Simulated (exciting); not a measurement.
**A series of single points on HfB2**

System: HfB2 (P6/mmm, 3 atoms in the cell).
Method: Kohn-Sham DFT of a periodic cell, PBE, all-electron LAPW+lo, shipped species files, no spin polarisation (exciting sodium).

The 6 runs differ only in the geometry, by an even scaling of the cell at fixed fractional positions. The structure derives from an entry of the Crystallography Open Database.

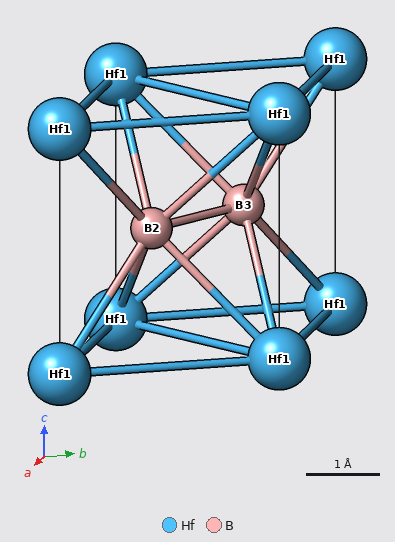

Figure 1. The structure of run 4 (ball-and-stick view of the cell of the calculation, seen slightly off an axis; atoms are numbered from 1 in the order of the input).

## Input of run 4
```
<input>
  <title>HfB2</title>
  <structure speciespath="./" tshift="false">
    <crystal scale="1">
      <basevect>5.933740031325 0.000000000000 0.000000000000</basevect>
      <basevect>-2.966870015662 5.138769606612 0.000000000000</basevect>
      <basevect>0.000000000000 0.000000000000 6.576246913698</basevect>
    </crystal>
    <species speciesfile="Hf.xml" rmt="2.3">
      <atom coord="0.000000000000 0.000000000000 0.000000000000"/>
    </species>
    <species speciesfile="B.xml" rmt="1.45">
      <atom coord="0.666666666700 0.333333333300 0.500000000000"/>
      <atom coord="0.333333333300 0.666666666700 0.500000000000"/>
    </species>
  </structure>
  <groundstate do="fromscratch" ngridk="10 10 8" rgkmax="7" gmaxvr="14" lmaxapw="10" lmaxmat="10" lmaxvr="8" xctype="GGA_PBE" stype="Fermi Dirac" swidth="0.00183747" nempty="16" ValenceRelativity="iora*" epsengy="1e-05" epspot="1e-05" maxscl="60" tforce="true" outputlevel="normal"/>
</input>
```

Command:
```bash
OMP_NUM_THREADS=1 exciting_smp
```

Run 2 has the same physical settings and fractional positions; its lattice vectors (Å) are:
```
   3.097562    0.000000    0.000000
  -1.548781    2.682568    0.000000
   0.000000    0.000000    3.432967
```

## Results, with one run withheld

| run | volume per atom (Å³) | free energy per atom, from the lowest run given (meV) |
| --- | --- | --- |
| 1 | 9.311 | 37.41 |
| 2 | 9.509 | ? |
| 3 | 9.707 | 5.25 |
| 4 | 9.905 | 0.00 |
| 5 | 10.103 | 1.07 |
| 6 | 10.301 | 7.91 |

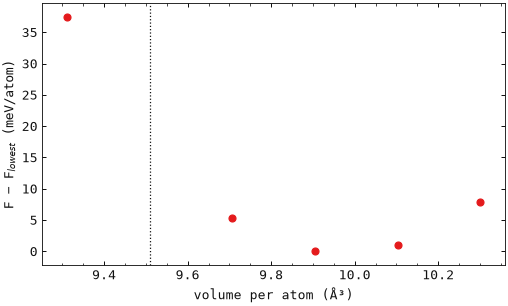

Figure 2. Free energy per atom of the runs given; the dotted line marks run 2.

Fit the runs given and predict run 2.

A cubic polynomial in V^(−2/3) (the Birch–Murnaghan form), fitted to the 5 runs given, misses them by under 0.01 meV per atom. With x = V^(−2/3) − 0.21754 Å⁻², it reads F = 0.68625 + 1228.8 x + 3.7487e+05 x² − 1.4415e+05 x³ (meV per atom). At run 2 it gives 17.49 meV per atom, and the run itself gives 17.48. The fit has its minimum at 9.968 Å³ per atom, where V d²F/dV² gives 250 GPa. Cell shape and fractional positions are held, so this is the stiffness under even scaling; the relaxed bulk modulus wasn't computed.

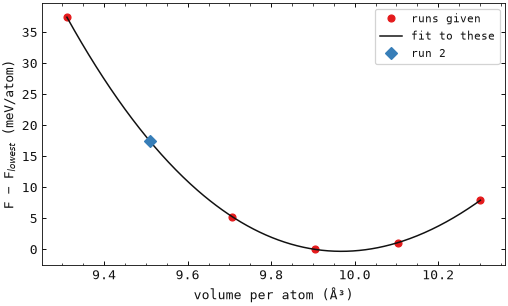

Figure 3. The fit and the withheld run.

## Some lines of the output (run 2)
```
[...]
 Absolute change in total energy   (target) :  0.169467E-03  ( 0.100000E-04)
 Total energy                               :    -15147.64411029
 Fermi energy                               :         0.51369488
 DOS at Fermi energy (states/Ha/cell)       :         8.20349669
 Absolute change in total energy   (target) :  0.604634E-04  ( 0.100000E-04)
 Total energy                               :    -15147.64411255
 DOS at Fermi energy (states/Ha/cell)       :         8.20350559
 Absolute change in total energy   (target) :  0.225896E-05  ( 0.100000E-04)
 Total energy                               :    -15147.64411250
 Fermi energy                               :         0.51369487
 DOS at Fermi energy (states/Ha/cell)       :         8.20350905
 Absolute change in total energy   (target) :  0.553737E-07  ( 0.100000E-04)
 Total energy                               :    -15147.64411247
 DOS at Fermi energy (states/Ha/cell)       :         8.20350546
```

Notes: Spin–orbit coupling is left out, which matters for Hf.

Wall time of the runs with 3 atoms in the input: PBE equation of state (5 runs), 8.4 to 11 min each; PBE single point, 9.8 min. They ran on one thread of Intel Xeon Platinum 8259CL (Skylake/Cascade Lake). Each time covers all that its run computed. The hosts were shared, so the times are rough.
